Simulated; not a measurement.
# CdI2 (P-3m1): how far a G0W0 gap depends on its settings

Aim: test how the G0W0 gap of the known phase of CdI2 (P-3m1) with 3 atoms a cell moves with the number of bands, the screening cutoff and the other choices.

The runs shown are made with an electronic-structure code. G0W0, plane waves. Calculated at 0 K for a non-magnetic cell.

1 further run of the same task is left out (it didn't finish).

**1. The cell**

The cell was relaxed beforehand with r2SCAN+rVV10.

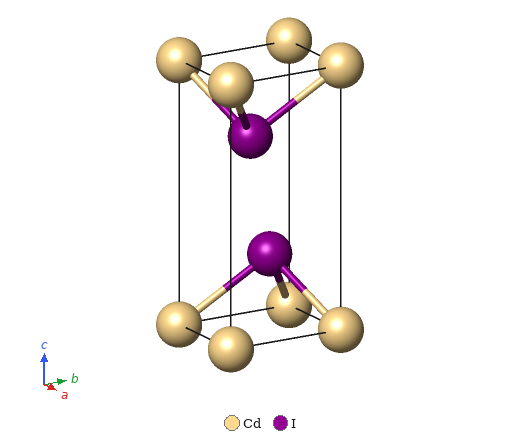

The cell seen slightly off an axis (cadmium orange, iodine purple).

Structure file:

```cif
data_structure
_symmetry_space_group_name_H-M 'P-3m1'
_symmetry_Int_Tables_number 164
_cell_length_a 4.2484
_cell_length_b 4.2484
_cell_length_c 6.8844
_cell_angle_alpha 90.000
_cell_angle_beta 90.000
_cell_angle_gamma 120.000
_cell_volume 107.61
loop_
_atom_site_label
_atom_site_type_symbol
_atom_site_symmetry_multiplicity
_atom_site_Wyckoff_symbol
_atom_site_fract_x
_atom_site_fract_y
_atom_site_fract_z
_atom_site_occupancy
Cd1 Cd 1 a 0.00000 0.00000 0.00000 1
I1 I 2 d 0.33333 0.66667 0.24956 1
```

**2. From PBE, 2 empty bands, 80 eV**

File input.yaml:

```yaml
crystal:
  lattice:
    - [4.2483568949, 0.0, 0.0]
    - [-2.1241784474, 3.6791849953, 0.0]
    - [0.0, 0.0, 6.8844151716]
  atoms:
    - { symbol: Cd, position: [0.0, 0.0, 0.0] }
    - { symbol: I, position: [0.3333333333, 0.6666666667, 0.249559232] }
    - { symbol: I, position: [0.6666666667, 0.3333333333, 0.750440768] }
kpoints:
  mp_grid: { grid: [3, 3, 2] }
hamiltonian:
  xc: pbe
scf:
  occupations: { method: fixed }
gw:
  n_empty_bands: 2
  ecut_chi: 80
  qp_bands: [v1, c1]
  qp_kpoints: band_edges
  screening: { model: contour_deformation }
```

Run with:

```
$ dft run input.yaml --threads 4 --pin off --max-ram 3686MiB --backend cpu --events-out ev --progress --plain --runs-dir out
```

The program printed (excerpt; [...] marks lines left out):

```text
Warning: RAYON_NUM_THREADS=4 ignored (pool sized by the plan → 4); use --threads N
[...]
Pseudopotentials: kind: paw
Pseudopotential: Cd, paw, valence charge 20, recommended cutoff 420 eV (normal), Cd.paw
Pseudopotential: I, paw, valence charge 17, recommended cutoff 420 eV (normal), I.paw
Functional definition: PBE
[...]
Crystal: 3 atoms, lattice volume = 107.607 Å³
Basis set: ecut = 420 eV, 2093 PW (Γ)
Bands: 33, of which v1, the nominal top of the filled ones, is band 27 counted from 1 (26 counted from 0)
Symmetry: 12 space group operations
Space group: P-3m1 (ITA 164), of the structure as read, at distance tolerance 4.8e-5 Å
k-points: 6 of 18
[...]
SCF iter   1: F=—  HF=-23281.860583 eV  |F-HF|=—  |Δ(HF+E_count)|=         —  Δρ=1.21e-3  dr2=3.06e-3  ethr=1.77e-3  ⟨swp⟩=5.0  Hψ=699  notcnv=0  defer=22
[...]
SCF iter   7: F=-23281.860362 eV  HF=-23281.860362 eV  |F-HF|=1.82e-8  |Δ(HF+E_count)|=   1.70e-7  Δρ=4.05e-6  dr2=2.08e-8  ethr=1.85e-10  ⟨swp⟩=12.5  Hψ=906  notcnv=0
[...]
NSCF: frozen V_eff on 6 k-points
G₀W₀ screening: q 1/6
G₀W₀ screening: q 2/6 (q-point 3)
G₀W₀ screening: q 3/6 (q-point 4)
G₀W₀ screening: q 4/6 (q-point 5)
G₀W₀ screening: q 5/6 (q-point 6)
G₀W₀ screening: q 6/6 (q-point 2)
G₀W₀ self-energy: k 1/6
G₀W₀ self-energy: k 2/6
G₀W₀ self-energy: k 3/6
G₀W₀ self-energy: k 4/6
G₀W₀ self-energy: k 5/6
G₀W₀ self-energy: k 6/6
NSCF: frozen V_eff on 1 k-points
NSCF: frozen V_eff on 1 k-points
SCF converged after 7 iterations
[...]
  bands read: the sum over 29 bands ends inside a degenerate multiplet in 2 slots, whose members it reads at an even weight; the widest, k=4: bands 29 to 30 (counted from 1) at 1/2 each
  gw.qp_kpoints: band_edges: 6 of 6 stored k-points solved, in 1 pass; an edge of the gap read off the rows below is read off those points alone
  `?` marks the rows in doubt; gw_qp.tsv's column doubts and the gw_qp event give each row's grounds
    ik  band        ε_KS         Σx   Σc(E_QP)       V_xc       Z   E_QP_lin       E_QP  E_QP is
     0    27      6.0409   -17.8351     2.6396   -15.1019  0.7585     5.9471     5.9474  root
     0    28      8.6464    -9.0602    -2.1087   -13.2767  0.8080    10.8965    10.7543  root ?
     1    27      6.1840   -19.0028     2.6912   -16.1468  0.7602     6.0184     6.0192  root
     1    28      9.7710   -10.3896    -2.3464   -14.8825  0.7878    12.1422    11.9174  root ?
     2    27      6.1096   -18.7649     2.6849   -15.9151  0.7592     5.9438     5.9446  root
     2    28      9.1809    -9.4874    -2.1099   -13.6859  0.7987    11.4488    11.2695  root ?
     3    27      5.8360   -18.4330     2.7483   -15.4752  0.7508     5.6251     5.6266  root
     3    28      8.9063    -9.2119    -2.0403   -13.3245  0.8016    11.1266    10.9786  root ?
     4    27      5.0999   -17.4599     2.8831   -14.2791  0.7274     4.7981     4.8022  root
     4    28      8.8538    -8.9561    -1.9496   -12.9310  0.8036    11.0084    10.8791  root ?
     5    27      5.9167   -18.4390     2.6788   -15.5725  0.7553     5.7278     5.7290  root
     5    28      9.6162   -10.4084    -2.2318   -14.7843  0.7864    11.9685    11.7602  root ?
```

Wall time 3.5 s (4 threads of Arm Neoverse N1, shared host); peak memory 0.35 GiB.

The run ends with 4.74 eV on its mesh, which is not to be quoted. So few empty bands can't build the screening or the self-energy.

**3. From PBE, 30 empty bands, 40 eV**

Edit input.yaml of step 2 so:

```diff
@@ -16,4 +16,4 @@
 gw:
-  n_empty_bands: 2
-  ecut_chi: 80
+  n_empty_bands: 30
+  ecut_chi: 40
   qp_bands: [v1, c1]
```

Run with:

```
$ dft run input.yaml --threads 4 --pin off --max-ram 3686MiB --backend cpu --events-out ev --progress --plain --runs-dir out
```

The program printed:

```text
Warning: RAYON_NUM_THREADS=4 ignored (pool sized by the plan → 4); use --threads N
Engine: dft, aarch64-unknown-linux-gnu
Pseudopotentials: kind: paw
Pseudopotential: Cd, paw, valence charge 20, recommended cutoff 420 eV (normal), Cd.paw
Pseudopotential: I, paw, valence charge 17, recommended cutoff 420 eV (normal), I.paw
Functional definition: PBE
  parameter kappa = 0.804
  parameter beta = 0.06672455060314922
  exchange = pbe_x(kappa = kappa, mu = beta*pi^2/3)
  correlation = pbe_c(beta = beta)
Crystal: 3 atoms, lattice volume = 107.607 Å³
Basis set: ecut = 420 eV, 2093 PW (Γ)
Bands: 33, of which v1, the nominal top of the filled ones, is band 27 counted from 1 (26 counted from 0)
Symmetry: 12 space group operations
Space group: P-3m1 (ITA 164), of the structure as read, at distance tolerance 4.8e-5 Å
k-points: 6 of 18
Non-local potential: Cd, projectors of the file, l = 0: 3, l = 1: 2, l = 2: 2, l = 3: 1
Non-local potential: I, projectors of the file, l = 0: 2, l = 1: 2, l = 2: 2, l = 3: 2
PAW form: soft (Blöchl's): semilocal exchange-correlation on the pseudo side does not see the compensation charge
PAW one-centre angular grid: Cd, 590 points (default); XC on 64 Gauss nodes
PAW one-centre angular grid: I, 590 points (default); XC on 64 Gauss nodes
Initial density: superposition of atomic densities (neutral atoms: chi_scale 0, normalization atom), corrected by the library's trained network
Initial wavefunctions: pseudopotential atomic-orbital guess
Functional: x = pbe(κ = 0.804, μ = 0.2195149727645171), c = pbe(β = 0.06672455060314922)
SCF iter   1: F=—  HF=-23281.860583 eV  |F-HF|=—  |Δ(HF+E_count)|=         —  Δρ=1.21e-3  dr2=3.06e-3  ethr=1.77e-3  ⟨swp⟩=5.0  Hψ=699  notcnv=0  defer=22
preconditioner: auto → Resta (q_TF=auto, 2.432 Å⁻¹)  ε∞=3.5  [insulator: Δε(μ)=2.473 eV  Ē_g=11.644 eV  n_scr=22 (ndim 8)  ℏωp=18.3 eV  f_vac=0.134  ε∞_Penn≈3.5]
SCF iter   2: F=—  HF=-23281.860289 eV  |F-HF|=—  |Δ(HF+E_count)|=   2.94e-4  Δρ=5.83e-4  dr2=8.14e-4  ethr=5.66e-6  ⟨swp⟩=2.7  Hψ=348  notcnv=0  defer=23
SCF iter   3: F=—  HF=-23281.860289 eV  |F-HF|=—  |Δ(HF+E_count)|=   8.72e-7  Δρ=2.58e-4  dr2=1.22e-4  ethr=1.51e-6  ⟨swp⟩=2.0  Hψ=239  notcnv=0  defer=22
SCF iter   4: F=—  HF=-23281.860341 eV  |F-HF|=—  |Δ(HF+E_count)|=   5.25e-5  Δρ=8.21e-5  dr2=1.11e-5  ethr=2.26e-7  ⟨swp⟩=2.0  Hψ=270  notcnv=0  defer=22
SCF iter   5: F=—  HF=-23281.860359 eV  |F-HF|=—  |Δ(HF+E_count)|=   1.81e-5  Δρ=2.75e-5  dr2=9.71e-7  ethr=2.05e-8  ⟨swp⟩=2.0  Hψ=268  notcnv=0  defer=21
SCF iter   6: F=—  HF=-23281.860362 eV  |F-HF|=—  |Δ(HF+E_count)|=   2.91e-6  Δρ=9.56e-6  dr2=1.35e-7  ethr=1.80e-9  ⟨swp⟩=2.5  Hψ=386  notcnv=0  defer=21
SCF iter   7: F=-23281.860362 eV  HF=-23281.860362 eV  |F-HF|=1.82e-8  |Δ(HF+E_count)|=   1.70e-7  Δρ=4.05e-6  dr2=2.08e-8  ethr=1.85e-10  ⟨swp⟩=12.5  Hψ=906  notcnv=0
SCF 1 converged in 7 iterations: F = -23281.860362 eV  dr2 = 2.08e-8
NSCF: frozen V_eff on 6 k-points
G₀W₀ screening: q 1/6
G₀W₀ screening: q 2/6 (q-point 3)
G₀W₀ screening: q 3/6 (q-point 4)
G₀W₀ screening: q 4/6 (q-point 5)
G₀W₀ screening: q 5/6 (q-point 6)
G₀W₀ screening: q 6/6 (q-point 2)
G₀W₀ self-energy: k 1/6
G₀W₀ self-energy: k 2/6
G₀W₀ self-energy: k 3/6
G₀W₀ self-energy: k 4/6
G₀W₀ self-energy: k 5/6
G₀W₀ self-energy: k 6/6
NSCF: frozen V_eff on 1 k-points
NSCF: frozen V_eff on 1 k-points
SCF converged after 7 iterations
Free energy (F): -23281.860362 eV
Harris-Foulkes:  -23281.860362 eV  (|F-HF|=1.82e-8)
Internal energy: -23281.860362 eV  (E = F + TS)
E sigma→0 (E₀):  -23281.860362 eV
Fermi energy:    6.184021 eV
--- Per-component energies (eV) ---
  E_band       = -1259.144249
  E_kinetic    = 882.687960
  E_local      = -8393.917350  (includes V_loc(G=0)·N_el)
  E_nonlocal   = -146.988792
  E_hartree    = 4126.018193
  E_xc         = -432.261287
  E_vxc        = -477.997110  (∫ρ·V_xc dr)
  E_paw        = -13716.862404  (= ΣΔE_a)
  E_vpaw       = -1374.970491  (= ΣTr[D̂ρ^β])
  E_aug_tail   = 0.000045  (compensation charges beyond the density's cutoff)
  E_ewald      = -5600.536728
  E_smearing   = -0.000000  (= −TS)
  E_closure    = 0.000000  (closes the sum)
  Σ components = -23281.860362   (vs F -23281.860362, Δ=0.00e0)
--- Band table (eV; the first three rows and the last of 6) ---
  k-point 0: bands = ["-95.3258", "-56.3982", "-56.3981", "-56.3981", "-37.5604", "-37.5604", "-37.5603", "-37.5603", "-37.5557", "-37.5557", "-37.5552", "-37.5552", "-37.5537", "-37.5534", "-5.9002", "-5.2020", "-1.4343", "-1.4343", "-1.3256", "-1.2423", "-1.2423", "2.4462", "5.8890", "5.8890", "6.0390", "6.0390", "6.0409", "8.6464", "10.6527", "12.5219", "12.5219", "14.5723", "15.2529"]
  k-point 1: bands = ["-95.3258", "-56.3982", "-56.3981", "-56.3981", "-37.5604", "-37.5604", "-37.5604", "-37.5604", "-37.5555", "-37.5555", "-37.5554", "-37.5554", "-37.5536", "-37.5535", "-5.7292", "-5.4215", "-1.4340", "-1.4340", "-1.3156", "-1.2424", "-1.2424", "3.1892", "4.5984", "5.7667", "5.7667", "6.1840", "6.1840", "9.7710", "10.6907", "12.3191", "12.3191", "13.9884", "14.6355"]
  k-point 2: bands = ["-95.3257", "-56.3983", "-56.3982", "-56.3982", "-37.5604", "-37.5603", "-37.5600", "-37.5599", "-37.5558", "-37.5557", "-37.5554", "-37.5552", "-37.5534", "-37.5533", "-5.4625", "-5.1608", "-1.3989", "-1.3219", "-1.2476", "-1.2046", "-1.1649", "2.6218", "3.6964", "4.3142", "4.9045", "5.8284", "6.1096", "9.1809", "11.3032", "12.4678", "12.8350", "13.3624", "14.7260"]
  k-point 5: bands = ["-95.3257", "-56.3983", "-56.3983", "-56.3982", "-37.5601", "-37.5600", "-37.5600", "-37.5600", "-37.5556", "-37.5556", "-37.5556", "-37.5555", "-37.5532", "-37.5532", "-5.1728", "-5.1728", "-1.2739", "-1.2739", "-1.2175", "-1.1927", "-1.1927", "2.5290", "3.5503", "3.5503", "3.9156", "5.9167", "5.9167", "9.6162", "11.7018", "11.7018", "13.2531", "14.0565", "15.2189"]
--- G₀W₀: contour deformation, 6 samples at zero and on the imaginary axis and 1 off it, 18 q-points, 30 empty bands' worth ---
  eigenvalues of the whole cell's RPA ε∞ on this k-mesh (on a slab, of 1 + 4πα/V) = 4.4748, 6.8587, 6.8587; static W/v taken at q = 0 is 0.161417
  bands read: the sum over 57 bands ends inside a degenerate multiplet in 2 slots, whose members it reads at an even weight; the widest, k=1: bands 57 to 58 (counted from 1) at 1/2 each
  gw.qp_kpoints: band_edges: 6 of 6 stored k-points solved, in 1 pass; an edge of the gap read off the rows below is read off those points alone
    ik  band        ε_KS         Σx   Σc(E_QP)       V_xc       Z   E_QP_lin       E_QP  E_QP is
     0    27      6.0409   -17.8351     2.6834   -15.1019  0.7657     5.9911     5.9911  root
     0    28      8.6464    -9.0602    -3.0473   -13.2767  0.8001     9.8381     9.8156  root
     1    27      6.1840   -19.0028     2.7733   -16.1468  0.7672     6.1013     6.1014  root
     1    28      9.7710   -10.3896    -3.1140   -14.8825  0.7871    11.2003    11.1499  root
     2    27      6.1096   -18.7649     2.7578   -15.9151  0.7664     6.0174     6.0176  root
     2    28      9.1809    -9.4874    -2.9277   -13.6859  0.7902    10.4825    10.4516  root
     3    27      5.8360   -18.4330     2.8053   -15.4752  0.7617     5.6831     5.6836  root
     3    28      8.9063    -9.2119    -2.8882   -13.3245  0.7926    10.1569    10.1307  root
     4    27      5.0999   -17.4599     2.8987   -14.2791  0.7485     4.8156     4.8178  root
     4    28      8.8538    -8.9561    -2.8093   -12.9310  0.7931    10.0420    10.0193  root
     5    27      5.9167   -18.4390     2.7394   -15.5725  0.7645     5.7893     5.7896  root
     5    28      9.6162   -10.4084    -2.9584   -14.7843  0.7832    11.0844    11.0336  root
```

It took 4.3 s on 4 threads of Arm Neoverse N1, shared host; peak memory 0.35 GiB.

On its 3×3×2 mesh the gap goes from 2.46 eV (PBE) to 3.71 eV, a shift of +1.25 eV, with 30 empty bands and a screening cutoff of 40 eV. The renormalisation factors Z of the two edge bands lie between 0.75 and 0.80.

(Continued in part 2 of 2.)
